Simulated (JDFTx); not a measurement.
Geometry relaxation of Nb (part 2 of 2)

Nb (Fm-3m, 1 atom in the cell); Kohn-Sham DFT of a periodic cell, r2SCAN, SG15-PBE-1.2, no spin polarisation (JDFTx 1.7.0 (patched build)); cutoff 1088.45 eV, 6×6×6 k-mesh, fermi-dirac of 0.05 eV. The structure derives from an entry of the Crystallography Open Database.

Geometry of the input (Å; fractional positions):
```
0.0000  2.1150  2.1150
2.1150  0.0000  2.1150
2.1150  2.1150  0.0000
Nb 0.0000  0.0000  0.0000
```

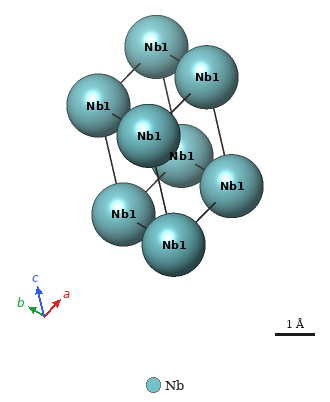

The geometry at step 2 of the log (spheres-only view of the cell of the calculation, seen slightly off an axis; atoms are numbered from 1 in the order of the input).

## What the program printed, continued
```
# Forces in Cartesian coordinates:
force Nb  -0.000000000000000  -0.000000000000000   0.000000000000000 1

# Energy components:
   Eewald =      -48.5137786512036158
       EH =        7.7210517097872069
     Eloc =      -32.8333534735869534
      Enl =        5.5430506582769938
      Exc =       -6.8612217957733659
       KE =       17.8787584124376266
-------------------------------------
     Etot =      -57.0654931400621095
       TS =        0.0006898173709146
-------------------------------------
        F =      -57.0661829574330213

LatticeMinimize: Iter:   1  F: -57.066182957433021  |grad|_K:  2.130e-03  alpha:  3.000e+00  linmin: -1.000e+00

-------- Electronic minimization -----------
Will mix electronic and kinetic density at each iteration.
	FillingsUpdate:  mu: +0.639904124  nElectrons: 13.000000
	FillingsUpdate:  mu: +0.648819093  nElectrons: 13.000000
SCF: Cycle:  0   F: -57.065999128021836   dF: -4.691e-04   |Residual|: 5.976e-02   |deigs|: 5.906e-05
	FillingsUpdate:  mu: +0.647084250  nElectrons: 13.000000
SCF: Cycle:  1   F: -57.066185142889452   dF: -1.860e-04   |Residual|: 2.250e-02   |deigs|: 3.436e-03
	FillingsUpdate:  mu: +0.646230409  nElectrons: 13.000000
SCF: Cycle:  2   F: -57.066209518149407   dF: -2.438e-05   |Residual|: 1.871e-03   |deigs|: 1.761e-03
	FillingsUpdate:  mu: +0.646407037  nElectrons: 13.000000
SCF: Cycle:  3   F: -57.066210342422949   dF: -8.243e-07   |Residual|: 8.473e-04   |deigs|: 2.889e-04
	FillingsUpdate:  mu: +0.646383768  nElectrons: 13.000000
SCF: Cycle:  4   F: -57.066210392951518   dF: -5.053e-08   |Residual|: 3.665e-04   |deigs|: 5.719e-05
	FillingsUpdate:  mu: +0.646394270  nElectrons: 13.000000
SCF: Cycle:  5   F: -57.066210410516661   dF: -1.757e-08   |Residual|: 4.677e-05   |deigs|: 2.353e-05
	FillingsUpdate:  mu: +0.646397735  nElectrons: 13.000000
SCF: Cycle:  6   F: -57.066210412763610   dF: -2.247e-09   |Residual|: 3.113e-05   |deigs|: 6.413e-06
	FillingsUpdate:  mu: +0.646398094  nElectrons: 13.000000
SCF: Cycle:  7   F: -57.066210413273595   dF: -5.100e-10   |Residual|: 2.902e-05   |deigs|: 6.598e-07
	FillingsUpdate:  mu: +0.646397038  nElectrons: 13.000000
SCF: Cycle:  8   F: -57.066210413472810   dF: -1.992e-10   |Residual|: 9.403e-06   |deigs|: 1.997e-06
SCF: Converged (|Delta E|<1.000000e-09 for 2 iters).

Setting wave functions to eigenvectors of Hamiltonian
# Lattice vectors:
R =
[            0      3.98139      3.98139  ]
[      3.98139            0      3.98139  ]
[      3.98139      3.98139            0  ]
unit cell volume = 126.222

# Strain tensor in Cartesian coordinates:
[  -0.00384707            0            0  ]
[            0  -0.00384707            0  ]
[            0            0  -0.00384707  ]

# Stress tensor in Cartesian coordinates [Eh/a0^3]:
[    9.962e-07            0            0  ]
[            0    9.962e-07            0  ]
[            0            0    9.962e-07  ]

# Ionic positions in lattice coordinates:
ion Nb   0.000000000000000   0.000000000000000   0.000000000000000 1

# Forces in Cartesian coordinates:
force Nb   0.000000000000000  -0.000000000000000   0.000000000000000 1

# Energy components:
   Eewald =      -48.6539084064440246
       EH =        7.6692163617147866
     Eloc =      -32.6513397786366681
      Enl =        5.5433224329593216
      Exc =       -6.8661104978785339
       KE =       17.8932889437350688
-------------------------------------
     Etot =      -57.0655309445500478
       TS =        0.0006794689227587
-------------------------------------
        F =      -57.0662104134728096

LatticeMinimize: Iter:   2  F: -57.066210413472810  |grad|_K:  4.325e-05  alpha:  1.000e+00  linmin: -1.000e+00

-------- Electronic minimization -----------
Will mix electronic and kinetic density at each iteration.
	FillingsUpdate:  mu: +0.646397038  nElectrons: 13.000000
	FillingsUpdate:  mu: +0.646568561  nElectrons: 13.000000
SCF: Cycle:  0   F: -57.066210322464570   dF: -1.460e-07   |Residual|: 1.083e-03   |deigs|: 2.034e-08
	FillingsUpdate:  mu: +0.646533734  nElectrons: 13.000000
SCF: Cycle:  1   F: -57.066210414394050   dF: -9.193e-08   |Residual|: 4.449e-04   |deigs|: 6.799e-05
	FillingsUpdate:  mu: +0.646517721  nElectrons: 13.000000
SCF: Cycle:  2   F: -57.066210425096678   dF: -1.070e-08   |Residual|: 4.816e-05   |deigs|: 3.335e-05
	FillingsUpdate:  mu: +0.646521413  nElectrons: 13.000000
SCF: Cycle:  3   F: -57.066210425938621   dF: -8.419e-10   |Residual|: 2.317e-05   |deigs|: 6.277e-06
	FillingsUpdate:  mu: +0.646521941  nElectrons: 13.000000
SCF: Cycle:  4   F: -57.066210426045437   dF: -1.068e-10   |Residual|: 5.159e-06   |deigs|: 5.102e-07
SCF: Converged (|Delta E|<1.000000e-09 for 2 iters).

Setting wave functions to eigenvectors of Hamiltonian
# Lattice vectors:
R =
[            0      3.98117      3.98117  ]
[      3.98117            0      3.98117  ]
[      3.98117      3.98117            0  ]
unit cell volume = 126.201

# Strain tensor in Cartesian coordinates:
[  -0.00390225            0            0  ]
[            0  -0.00390225            0  ]
[            0            0  -0.00390225  ]

# Stress tensor in Cartesian coordinates [Eh/a0^3]:
[  8.29183e-08            0            0  ]
[            0  8.29183e-08            0  ]
[            0            0  8.29183e-08  ]

# Ionic positions in lattice coordinates:
ion Nb   0.000000000000000   0.000000000000000   0.000000000000000 1

# Forces in Cartesian coordinates:
force Nb   0.000000000000000   0.000000000000000  -0.000000000000000 1

# Energy components:
   Eewald =      -48.6566035350253543
       EH =        7.6682270908443284
     Eloc =      -32.6478563950680751
      Enl =        5.5433313726810143
      Exc =       -6.8662058112906843
       KE =       17.8935760550445302
-------------------------------------
     Etot =      -57.0655312228142435
       TS =        0.0006792032311905
-------------------------------------
        F =      -57.0662104260454370

LatticeMinimize: Iter:   3  F: -57.066210426045437  |grad|_K:  3.599e-06  alpha:  1.000e+00  linmin: -1.000e+00

-------- Electronic minimization -----------
Will mix electronic and kinetic density at each iteration.
	FillingsUpdate:  mu: +0.646521941  nElectrons: 13.000000
	FillingsUpdate:  mu: +0.646535923  nElectrons: 13.000000
SCF: Cycle:  0   F: -57.066210424798768   dF: -3.402e-10   |Residual|: 1.762e-05   |deigs|: 0.000e+00
	FillingsUpdate:  mu: +0.646535081  nElectrons: 13.000000
SCF: Cycle:  1   F: -57.066210425897438   dF: -1.099e-09   |Residual|: 8.125e-05   |deigs|: 1.514e-06
	FillingsUpdate:  mu: +0.646535618  nElectrons: 13.000000
SCF: Cycle:  2   F: -57.066210425729082   dF: +1.684e-10   |Residual|: 9.695e-05   |deigs|: 1.079e-06
	FillingsUpdate:  mu: +0.646532884  nElectrons: 13.000000
SCF: Cycle:  3   F: -57.066210426208897   dF: -4.798e-10   |Residual|: 3.212e-05   |deigs|: 5.563e-06
	FillingsUpdate:  mu: +0.646533185  nElectrons: 13.000000
SCF: Cycle:  4   F: -57.066210426191901   dF: +1.700e-11   |Residual|: 3.522e-05   |deigs|: 5.635e-07
	FillingsUpdate:  mu: +0.646533409  nElectrons: 13.000000
SCF: Cycle:  5   F: -57.066210426175999   dF: +1.590e-11   |Residual|: 4.074e-05   |deigs|: 4.702e-07
	FillingsUpdate:  mu: +0.646531466  nElectrons: 13.000000
SCF: Cycle:  6   F: -57.066210426240552   dF: -6.455e-11   |Residual|: 1.730e-05   |deigs|: 4.118e-06
	FillingsUpdate:  mu: +0.646532106  nElectrons: 13.000000
SCF: Cycle:  7   F: -57.066210426258891   dF: -1.834e-11   |Residual|: 1.149e-06   |deigs|: 1.319e-06
SCF: Converged (|Delta E|<1.000000e-09 for 2 iters).

Setting wave functions to eigenvectors of Hamiltonian
# Lattice vectors:
R =
[            0      3.98116      3.98116  ]
[      3.98116            0      3.98116  ]
[      3.98116      3.98116            0  ]
unit cell volume = 126.2

# Strain tensor in Cartesian coordinates:
[  -0.00390673            0            0  ]
[            0  -0.00390673            0  ]
[            0            0  -0.00390673  ]

# Stress tensor in Cartesian coordinates [Eh/a0^3]:
[  5.67819e-08            0            0  ]
[            0  5.67819e-08            0  ]
[            0            0  5.67819e-08  ]

# Ionic positions in lattice coordinates:
ion Nb   0.000000000000000   0.000000000000000   0.000000000000000 1

# Forces in Cartesian coordinates:
force Nb  -0.000000000000000  -0.000000000000000   0.000000000000000 1

# Energy components:
   Eewald =      -48.6568224225563171
       EH =        7.6681470856321532
     Eloc =      -32.6475720731074190
      Enl =        5.5433302641021411
      Exc =       -6.8662135547491543
       KE =       17.8935994557917120
-------------------------------------
     Etot =      -57.0655312448868841
       TS =        0.0006791813720046
-------------------------------------
        F =      -57.0662104262588912

LatticeMinimize: Iter:   4  F: -57.066210426258891  |grad|_K:  2.465e-06  alpha:  1.000e+00  linmin: -1.000e+00
LatticeMinimize: Converged (|Delta F|<1.000000e-06 for 2 iters).

Dumping 'run.eigStats' ...
	eMin: -1.447839 at state 0 ( [ +0.000000 +0.000000 +0.000000 ] spin 0 )
	HOMO: +0.646136 at state 5 ( [ +0.000000 +0.166667 +0.333333 ] spin 0 )
	mu  : +0.646532
	LUMO: +0.647282 at state 6 ( [ +0.000000 +0.166667 +0.500000 ] spin 0 )
	eMax: +1.291749 at state 0 ( [ +0.000000 +0.000000 +0.000000 ] spin 0 )
	HOMO-LUMO gap: +0.001145
	Optical gap  : +0.024193 at state 2 ( [ +0.000000 +0.000000 +0.333333 ] spin 0 )
Done!
```

## Trajectory as extended XYZ (Å, eV, eV/Å), 5 frames, from step=0 to step=4
```
1
Lattice="0.0000 2.1150 2.1150 2.1150 0.0000 2.1150 2.1150 2.1150 0.0000" Properties=species:S:1:pos:R:3:forces:R:3 step=0 energy=-1552.84937
Nb    0.0000    0.0000    0.0000    0.0000   0.0000   0.0000
1
Lattice="0.0000 2.1129 2.1129 2.1129 0.0000 2.1129 2.1129 2.1129 0.0000" Properties=species:S:1:pos:R:3:forces:R:3 step=1 energy=-1552.84995
Nb    0.0000    0.0000    0.0000    0.0000   0.0000   0.0000
1
Lattice="0.0000 2.1069 2.1069 2.1069 0.0000 2.1069 2.1069 2.1069 0.0000" Properties=species:S:1:pos:R:3:forces:R:3 step=2 energy=-1552.85069
Nb    0.0000    0.0000    0.0000    0.0000   0.0000   0.0000
1
Lattice="0.0000 2.1067 2.1067 2.1067 0.0000 2.1067 2.1067 2.1067 0.0000" Properties=species:S:1:pos:R:3:forces:R:3 step=3 energy=-1552.85069
Nb    0.0000    0.0000    0.0000    0.0000   0.0000   0.0000
1
Lattice="0.0000 2.1067 2.1067 2.1067 0.0000 2.1067 2.1067 2.1067 0.0000" Properties=species:S:1:pos:R:3:forces:R:3 step=4 energy=-1552.85069
Nb    0.0000    0.0000    0.0000    0.0000   0.0000   0.0000
```

The command was `jdftx -c 1 -i Nb.in -o Nb.out`.
